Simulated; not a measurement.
Run report: Hf30Te23N (charge −1), single-point calculation (part 3 of 3)

The same run, continued: Hf30Te23N (defect cell, 54 atoms in the cell, total charge −1); DFT PBE, scalar-relativistic, plane waves, PAW, spin-polarised; cutoff 420 eV, 1×1×1 k-mesh, Gaussian smearing of 0.05 eV, collinear spins. The structure derives from a Materials Project entry.

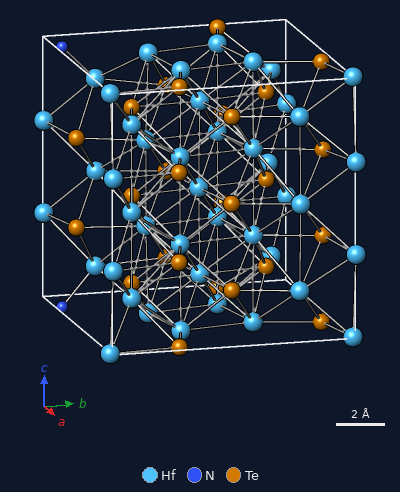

**Figure 1.** The structure as given in the input (ball-and-stick view of the cell of the calculation, seen slightly off an axis). An atom can appear more than once, as a periodic image.

Output, continued
```
  k-point 0 ↓: bands = ["-46.0922", "-46.0816", "-45.9783", "-45.9698", "-45.9662", "-45.9474", "-45.9387", "-45.9373", "-45.9348", "-45.9339", ... 484 levels left out ..., "11.5389", "11.5662", "11.5676", "11.7140", "11.8951", "11.9406", "11.9966", "12.0229", "12.0431", "12.0993", "12.2035", "12.2996", "12.3565", "12.4214", "12.4642", "12.4934", "12.5161", "12.5258", "12.7242", "12.7677", "12.8151", "12.8153", "12.8813", "12.8952", "12.9064", "12.9706", "12.9887", "13.0156", "13.0181",
      "13.0226", "13.0317", "13.0727", "13.0732", "13.0824", "13.0913", "13.3003", "13.3113", "13.4199", "13.4607", "13.5165", "13.7153", "13.7469", "13.7628", "13.8255", "13.8430", "13.9122", "14.0317", "14.4639", "14.6460", "14.6560", "14.6921", "14.7094", "14.8632", "14.8788", "14.9391", "14.9859", "15.1077", "15.1138", "15.1571", "15.1878", "15.2065", "15.2355", "15.2720", "15.2889", "15.3676", "15.4005", "15.4174", "15.4205", "15.4584",
      "15.4831", "15.5770", "15.5782", "15.6006", "15.6792", "15.7388", "15.8095", "15.8513", "15.9528", "16.0356", "16.1178", "16.2030", "16.3601", "16.3977", "16.4750", "16.5795", "16.6570", "16.7019", "16.7298", "16.7510", "16.7887", "16.8494", "16.8833", "17.0012", "17.0221", "17.0800", "17.1380", "17.3532", "17.4253", "17.4905", "17.5400", "17.6104", "17.6225", "17.6262", "17.7092", "17.7290", "17.7880", "17.7946", "17.8768", "17.9210",
      "18.0334", "18.0386", "18.0761", "18.0922", "18.1035", "18.1348", "18.2700", "18.2907", "18.3241", "18.3960", "18.4521", "18.4658", "18.4971", "18.5026", "18.5776", "18.6176", "18.6407", "18.6878", "18.7176", "18.7478", "18.7894", "18.8161", "18.8632", "18.9156", "18.9693", "18.9874", "19.0429", "19.0593", "19.0645", "19.0752", "19.0961", "19.1348", "19.1459", "19.1886", "19.3071", "19.3637", "19.3936", "19.4178", "19.4355", "19.4812",
      "19.4848", "19.4963", "19.5338", "19.5422", "19.5906", "19.6248", "19.6338", "19.6513", "19.7141", "19.7284", "19.7766", "19.7830", "19.8334", "19.8473", "19.8701", "19.9050", "19.9551", "20.0127", "20.0133", "20.1053", "20.1304", "20.1482", "20.2022", "20.2495", "20.2556", "20.3119", "20.3315", "20.3472", "20.3648", "20.3889", "20.4192", "20.4227", "20.4402", "20.5058", "20.5128", "20.5804", "20.6532", "20.6895", "20.7702", "20.7878",
      "20.8081", "20.8689", "20.8794", "20.9377", "20.9827", "20.9917", "21.0946", "21.1091", "21.1714", "21.1791", "21.2552"]
--- Löwdin populations: 54 sites ---
  site symbol       q [e]    m [muB]
     0     Hf     25.9571     0.0001
     1     Hf     25.9768     0.0000
     2     Hf     26.0189     0.0001
     3     Hf     25.9767     0.0000
     4     Hf     25.9824     0.0000
     5     Hf     26.0189     0.0001
     6     Hf     25.9884     0.0000
     7     Hf     26.0230     0.0000
     8     Hf     25.9836     0.0000
     9     Hf     25.9805    -0.0000
    10     Hf     25.9836     0.0000
    11     Hf     26.0228     0.0000
    12     Hf     25.9939     0.0000
    13     Hf     25.7757     0.0000
    14     Hf     25.9609     0.0000
    15     Hf     26.0103     0.0001
    16     Hf     25.9610     0.0000
    17     Hf     25.7753     0.0000
    18     Hf     25.7948     0.0000
    19     Hf     26.0181     0.0000
    20     Hf     25.9979     0.0000
    21     Hf     25.9735     0.0000
    22     Hf     25.7950     0.0000
    23     Hf     25.9734     0.0000
    24     Hf     25.9050     0.0000
    25     Hf     26.0028     0.0000
    26     Hf     26.0384     0.0000
    27     Hf     26.0028     0.0000
    28     Hf     26.0330     0.0000
    29     Hf     26.0384     0.0000
    30      N      5.6198     0.0000
    31     Te     15.9293     0.0000
    32     Te     15.8672    -0.0000
    33     Te     15.9294     0.0000
    34     Te     15.9114     0.0000
    35     Te     15.8671    -0.0000
    36     Te     15.8678     0.0000
    37     Te     15.8847     0.0000
    38     Te     15.8983    -0.0000
    39     Te     15.8890     0.0000
    40     Te     15.8985    -0.0000
    41     Te     15.8846     0.0000
    42     Te     15.8803     0.0000
    43     Te     15.9093    -0.0000
    44     Te     15.9321     0.0000
    45     Te     15.8739     0.0000
    46     Te     15.9318     0.0000
    47     Te     15.9092    -0.0000
    48     Te     15.9126     0.0000
    49     Te     15.8599     0.0000
    50     Te     15.9241     0.0000
    51     Te     15.8882    -0.0000
    52     Te     15.9126     0.0000
    53     Te     15.8883    -0.0000
  spilling = 0.003265 (of n_electrons = 1154.000000)
--- Bader charges: 54 sites ---
  site symbol  charge [e]  shift [e]    m [muB]
     0     Hf      0.8151     0.0003     0.0001
     1     Hf      0.9562     0.0002     0.0000
     2     Hf      0.9642     0.0003     0.0001
     3     Hf      0.9563     0.0002     0.0000
     4     Hf      1.0199     0.0002     0.0000
     5     Hf      0.9642     0.0003     0.0001
     6     Hf      0.9907     0.0003     0.0000
     7     Hf      0.9424     0.0002     0.0000
     8     Hf      0.9681     0.0002     0.0000
     9     Hf      0.9806     0.0002     0.0000
    10     Hf      0.9681     0.0002     0.0000
    11     Hf      0.9423     0.0002     0.0000
    12     Hf      0.9443     0.0002     0.0000
    13     Hf      1.1587     0.0006     0.0000
    14     Hf      0.9534     0.0002     0.0000
    15     Hf      0.9810     0.0003     0.0001
    16     Hf      0.9533     0.0002     0.0000
    17     Hf      1.1598     0.0006     0.0000
    18     Hf      1.0553     0.0003     0.0000
    19     Hf      0.9433     0.0003     0.0000
    20     Hf      0.9257     0.0002     0.0000
    21     Hf      0.9568     0.0002     0.0000
    22     Hf      1.0549     0.0003     0.0000
    23     Hf      0.9569     0.0002     0.0000
    24     Hf      0.6593     0.0005     0.0000
    25     Hf      0.5730     0.0000     0.0000
    26     Hf      0.4867     0.0000     0.0000
    27     Hf      0.5731     0.0000     0.0000
    28     Hf      0.4597     0.0000     0.0000
    29     Hf      0.4869     0.0000     0.0000
    30      N     -1.7839     0.0026     0.0000
    31     Te     -1.1417     0.0001     0.0000
    32     Te     -1.1304     0.0003     0.0000
    33     Te     -1.1418     0.0001     0.0000
    34     Te     -1.1317     0.0002     0.0000
    35     Te     -1.1305     0.0003     0.0000
    36     Te     -1.1013     0.0003     0.0000
    37     Te     -1.1277     0.0002     0.0000
    38     Te     -1.1721     0.0002     0.0000
    39     Te     -1.1143     0.0002     0.0000
    40     Te     -1.1723     0.0002     0.0000
    41     Te     -1.1277     0.0002     0.0000
    42     Te     -1.1072     0.0002     0.0000
    43     Te     -1.1496     0.0002     0.0000
    44     Te     -1.1090     0.0002     0.0000
    45     Te     -1.1395     0.0003     0.0000
    46     Te     -1.1092     0.0002     0.0000
    47     Te     -1.1498     0.0002     0.0000
    48     Te     -1.1088     0.0002     0.0000
    49     Te     -1.1041     0.0002     0.0000
    50     Te     -1.1051     0.0002     0.0000
    51     Te     -1.1421     0.0002     0.0000
    52     Te     -1.1087     0.0002     0.0000
    53     Te     -1.1420     0.0002     0.0000
  estimated error of the sums over rays = 9.6e-4 e
```

Results in brief

```json
{"quantity": "outcome", "value": "converged"}
{"quantity": "electrons treated", "value": "1154"}
{"quantity": "free energy", "value": "−632582.6118 eV"}
{"quantity": "Fermi energy", "value": "16.437 eV"}
{"quantity": "gap on the k-point mesh", "value": "0.08 eV"}
{"quantity": "net moment of the cell", "value": "0.00 μB"}
{"quantity": "integrated absolute moment", "value": "0.00 μB"}
{"quantity": "largest force (length of the vector)", "value": "0.203 eV/Å"}
{"quantity": "hardware", "value": "8 threads of AMD EPYC (Zen 5), 32 GiB of memory available, shared host"}
{"quantity": "wall time", "value": "1.9 min (CPU time 15 min)"}
{"quantity": "peak memory", "value": "4.4 GiB"}
```

Remarks

The program warns: some starting moments were not kept. The cell is charged and computed with a neutralising background, so its energy and pressure depend on the cell and aren't those of a real crystal. So coarse a mesh can miss the band edges, so the true gap of this method can be much smaller, or zero. Spin–orbit coupling is left out, which matters for Hf. The k-point mesh is coarse for a cell of this size, so the results may not be converged.
